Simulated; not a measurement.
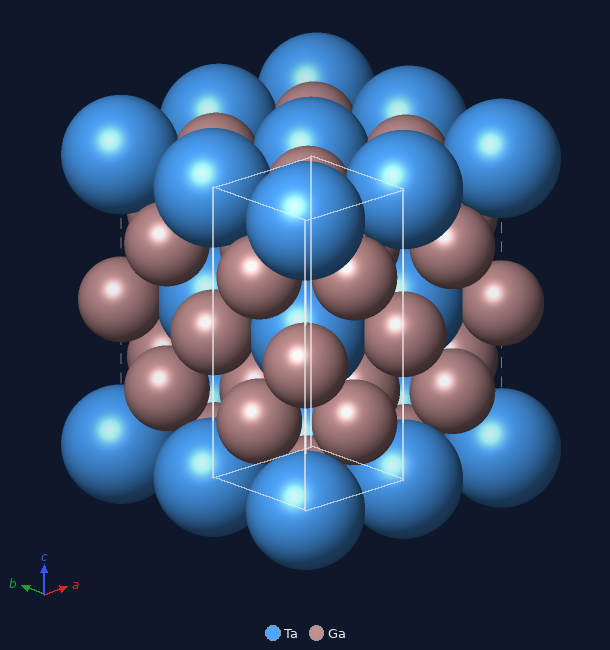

The image is a space-filling drawing of a crystal, viewed from a general direction. The solid frame is a single conventional unit cell within a 2×2×1 block. Cell: a = 3.831 Å, b = 3.831 Å, c = 8.756 Å, α = 90.00°, β = 90.00°, γ = 90.00°.

What can be read from this drawing?

- The structure is one of TaGa₃.
- The structure has I4/mmm (No. 139) symmetry and a body-centred tetragonal lattice.
- Content of the cell: 2 Ta, 6 Ga (Z = 2).
- Each Ta has twelve Ga in a distorted cuboctahedral arrangement at about 2.7 to 2.9 Å. Ga is coordinated by eight Ga and four Ta in a distorted cuboctahedral arrangement (about 2.7 to 2.9 Å to Ga, 2.7 to 2.9 Å to Ta).

The initial geometry was a structure as deposited in the Crystallography Open Database, scaled to 104.3 % of the listed volume. The final geometry of a relaxation with DFT, PAW plane waves, PBE is shown.

Run time: the run behind this (4 atoms in its input) needed 34 s of wall time on 2 threads (processor not recorded). The command was `dft run input.yaml --threads 2 --pin off --max-ram 3584MiB --backend cpu --events-out ev --progress --plain --runs-dir out`. The program was a development build.
